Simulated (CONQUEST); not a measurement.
# AlN: molecular dynamics (part 4 of 4)

Continued. System: AlN (F-43m, 4 atoms in the cell). Method: Kohn-Sham DFT of a periodic cell, PBE with D2, PseudoDojo NC PBE, no spin polarisation (CONQUEST 1.3); 6×6×4 k-mesh, fermi-dirac of 0.05 eV. The structure derives from a Materials Project entry. It belongs to a series of runs on one base structure; here: volume scaled by 1.04.

Geometry of the input (Å; fractional positions):
```
3.1293  0.0000  0.0000
0.0000  3.1293  0.0000
0.0000  0.0000  4.4255
Al 0.0000  0.0000  0.0000
Al 0.5000  0.5000  0.5000
N  0.0000  0.5000  0.7500
N  0.5000  0.0000  0.2500
```

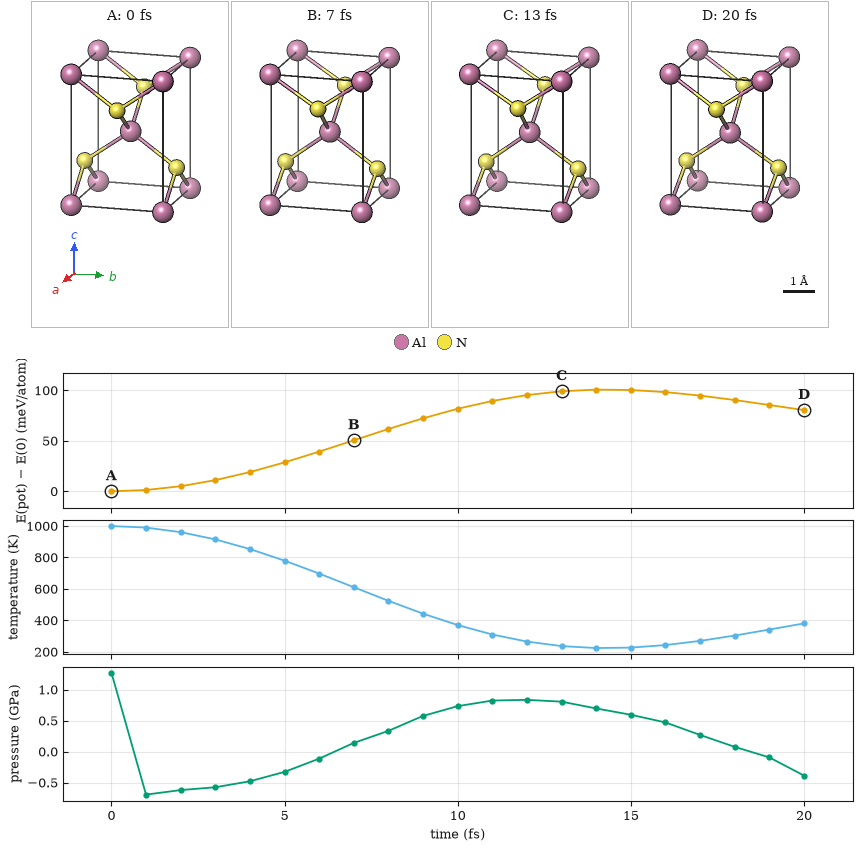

Figure 1. Frames of the molecular dynamics (ball-and-stick, simulation cell, seen slightly off an axis) above the curves, on which the letters mark them. The trajectory kept here has 21 frames over 20 fs. The temperature starts at 1000 K, ranges from 224 to 1000 K and averages 289 K over the second half. The potential energy ends 80.5 meV/atom above its first value. The conserved quantity stays within 0.56 meV/atom. With the common drift removed, the root-mean-square displacement is 0.11 Å.

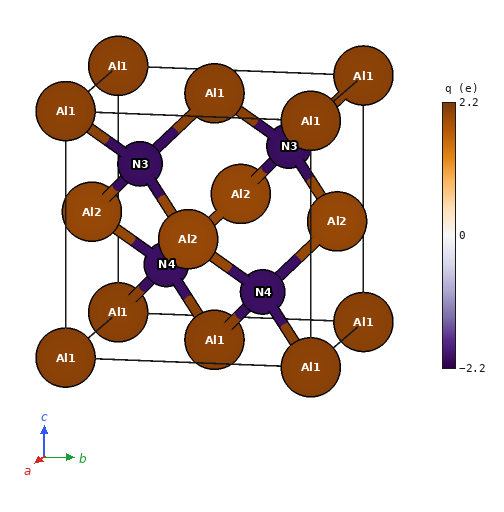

Figure 2. Mulliken charges, as the colour of each atom (ball-and-stick view of the cell 2 times as large as that of the calculation, set on its symmetry axes, seen slightly off an axis; atoms are numbered from 1 in the order of the input). By element: Al +1.99 to +2.07 and N −2.03 e.

The PBE+D2 dynamics run behind this needed 18 min (wall time) on one thread of Intel Xeon Platinum 8488C (Sapphire Rapids). The command was `OMP_NUM_THREADS=1 Conquest`. The host was shared, so the time is rough.
